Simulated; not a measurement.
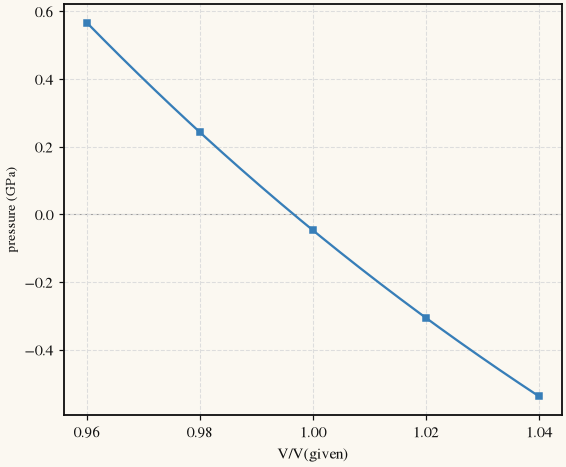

The picture above shows the pressure against V/V(given).

How it was computed, with an electronic-structure code: periodic Kohn-Sham DFT of a crystal at fixed atoms, scaled to the stated factor times the given cell; pressure positive in compression, energy less spherical unpolarised free atoms. Level: r2SCAN.

### For which of these solids was it computed?
A. Ta, Fm-3m (No. 225), 18.2 Å³/atom
B. C, Fd-3m (No. 227), 5.6 Å³/atom
C. CsH, Pm-3m (No. 221), 27.8 Å³/atom

C, CsH: pressure from −0.538 GPa to 0.567 GPa. The others give: Ta, pressure from −4.4 GPa to 17.6 GPa; C, pressure from −23.9 GPa to 30.5 GPa.

For CsH, limits of the calculation: PAW files made with PBE; no spin-orbit coupling on heavy atoms.

For Ta, limits of the calculation: PAW files made with PBE; no spin-orbit coupling on heavy atoms.

Time and hardware: 15 timed runs behind this needed 4 to 19 s of wall time each (median 5.9 s), on one thread (processor not recorded). The program was a development build.
